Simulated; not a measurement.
Read the following structure.

```cif
data_structure
_symmetry_space_group_name_H-M 'P 1'
_symmetry_Int_Tables_number 1
_cell_length_a 3.1674
_cell_length_b 3.1674
_cell_length_c 5.2885
_cell_angle_alpha 90.000
_cell_angle_beta 90.000
_cell_angle_gamma 120.000
_cell_volume 45.95
loop_
_atom_site_label
_atom_site_type_symbol
_atom_site_fract_x
_atom_site_fract_y
_atom_site_fract_z
_atom_site_occupancy
Co1 Co 0.33333 0.66667 0.00714 1
Co2 Co 0.66667 0.33333 0.50714 1
O1 O 0.33333 0.66667 0.36786 1
O2 O 0.66667 0.33333 0.86786 1
```

> What crystal do these data define?

Formula: CoO. It is primitive hexagonal, space group P6_3mc (No. 186). In terms of structure types, this is wurtzite. Cell content 2 Co, 2 O; Z = 2. The polyhedra are CoO4 tetrahedra; they share corners. About every Co there are four O in a tetrahedral arrangement at 1.91 to 1.97 Å. About every O there are four Co in a tetrahedral arrangement at 1.91 to 1.97 Å. The bonds build a three-dimensional framework.

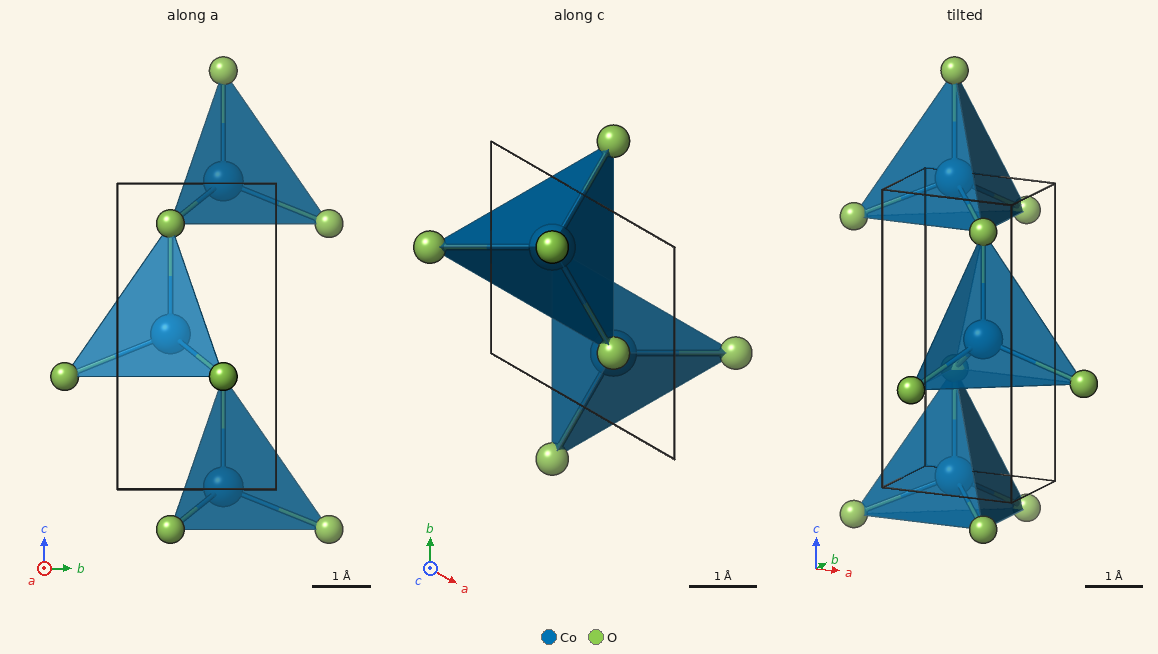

Polyhedral drawing of the structure, looking along the a axis, along the c axis and slightly off an axis. One conventional unit cell is framed, with atoms on its boundary repeated. Some atoms of the next cells are drawn as well.

Starting structure: a structure listed in the Materials Project. Earlier steps of the study may have refined or changed the cell and positions. It was run through an electronic-structure code as a DFT input.
